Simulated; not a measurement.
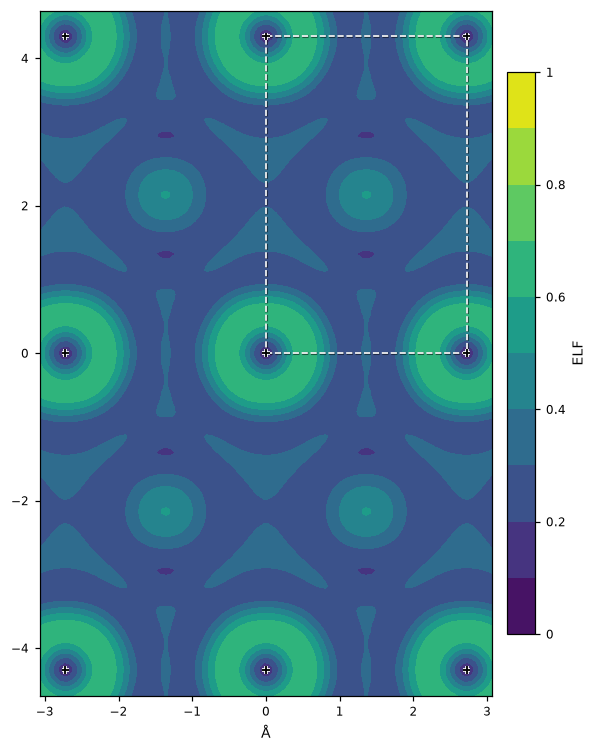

The electron localisation function on a plane through atoms (crosses mark nuclei in the plane).

All numbers below come from an electronic-structure code, DFT PBE, scalar-relativistic, plane waves, PAW.

Candidates:
A. Ru, a = 2.72 Å, b = 2.72 Å, c = 4.30 Å, α = 90.00°, β = 90.00°, γ = 120.00°. Space group P6₃/mmc; computed without spin polarisation.
B. Mg4Zn3O8 (cell with a defect), a = 6.06 Å, b = 6.06 Å, c = 6.06 Å, α = 60.29°, β = 60.29°, γ = 60.29°. Computed pressure about −3 GPa in this cell.
C. Al4Ga4P7 (cell with a defect), a = 7.79 Å, b = 7.79 Å, c = 7.79 Å, α = 90.08°, β = 119.95°, γ = 119.95°. Computed pressure about −3 GPa in this cell; computed without spin polarisation.

> Which system is this?

Candidate A: Ru on the (100) plane of the conventional cell, which holds Ru. Ru–Ru (2.72 Å): the ELF is about 0.30 at the midpoint.

Cost: 3 timed runs behind this (inputs of 2 to 15 atoms) needed 4.9 s to 3.2 min of wall time each, on 4 threads of Arm Neoverse V1 or Intel Xeon Platinum 8488C (Sapphire Rapids). The hosts were shared with other jobs. The program was a development build.
